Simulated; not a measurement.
## Run report: NbO2, geometry relaxation

The run: geometry relaxation of NbO2 (P4₂/mnm, 6 atoms in the cell). Method and program: DFT, PBE, plane waves, PAW.

The structure derives from a Materials Project entry.

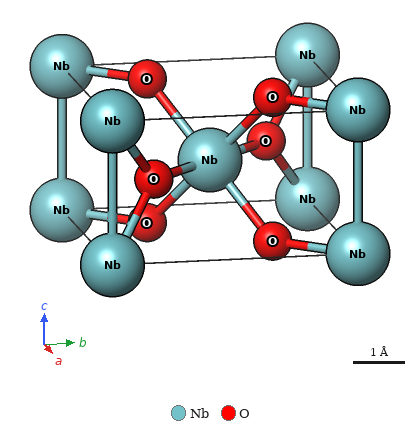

Fig. 1: The starting structure (ball-and-stick view of the cell of the calculation, seen slightly off an axis).

## What the run reported

| quantity | value |
| --- | --- |
| outcome | refused by the program |
| space group (tolerance 0.01 Å) | P4₂/mnm (136) |
| hardware | 1 thread of Intel Xeon @ 2.50GHz (Skylake/Cascade Lake), 16 GiB of memory available, shared host |

## Diagnosis

This input holds a deliberate fault: a threshold that can't be met (`scf.convergence.dr2_threshold`). The program refused the input: “invalid value for `scf.convergence.dr2_threshold`: must be finite and > 0; got -0.000001 eV”

## The input
```yaml
crystal:
  lattice:
    - [4.97733474, 0.0, 0.0]
    - [0.0, 4.97733474, 0.0]
    - [0.0, 0.0, 2.92777337]
  atoms:
    - { symbol: Nb, position: [0.5, 0.5, 0.5] }
    - { symbol: Nb, position: [0.0, 0.0, 0.0] }
    - { symbol: O, position: [0.71183132, 0.71183132, 0.0] }
    - { symbol: O, position: [0.78816868, 0.21183132, 0.5] }
    - { symbol: O, position: [0.28816868, 0.28816868, 0.0] }
    - { symbol: O, position: [0.21183132, 0.78816868, 0.5] }
basis:
  ecutwfc: 420
kpoints:
  mp_grid: { grid: [8, 8, 12] }
hamiltonian:
  xc: pbe
scf:
  occupations: { method: gaussian, width: 0.1 }
  convergence: { dr2_threshold: -1.0e-06 }
  max_iter: 80
output:
  forces: true
  eigenvalues: true
  stress: true
relax:
  adjacent_minimum: "off"
  f_tol: 0.005
  max_steps: 80
  cell: { stress_tol: 0.05 }
```

Command:
```bash
dft run input.yaml --threads 1 --pin off --max-ram 2560MiB --backend cpu --events-out ev --progress --plain --runs-dir out
```

## The program's output
```
Error: invalid value for `scf.convergence.dr2_threshold`: must be finite and > 0; got -0.000001 eV
```

Cost: the run behind this (6 atoms in its input) lasted 0.03 s of wall time on one thread of Intel Xeon Platinum 8259CL (Skylake/Cascade Lake). The machine was shared, and the program was a development build.
